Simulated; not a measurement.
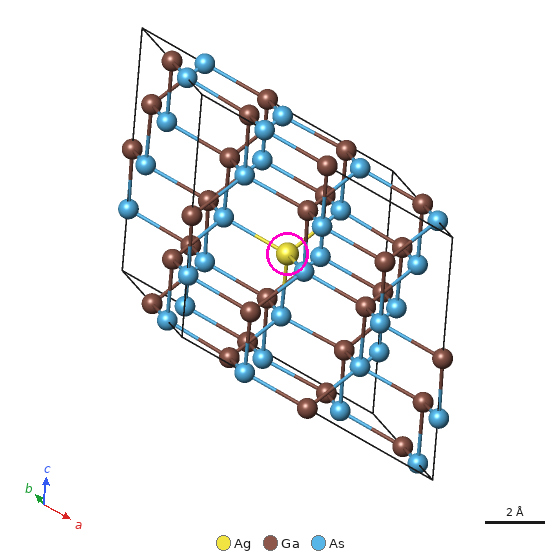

Crystal structure, ball-and-stick style, seen slightly off an axis. Thin lines show the supercell, with boundary atoms drawn in all their periodic places. The host is GaAs, in a cell of 32 sites, and the cell is neutral. A ring marks the defect's site.

Q: Which point defect does the cell hold?

A: Silver on a gallium site (a substitutional impurity). It is bonded to four As in a tetrahedral arrangement at about 2.5 Å.

The atoms were relaxed in the host's cell with DFT PBEsol, scalar-relativistic, plane waves, PAW.

Timing: the PBEsol relaxation behind this (32 atoms in its input) took 11 min on 4 threads of Intel Xeon at 2.7 GHz, with a peak memory of 4.9 GiB. The machine was shared with other jobs. The program was a development build.
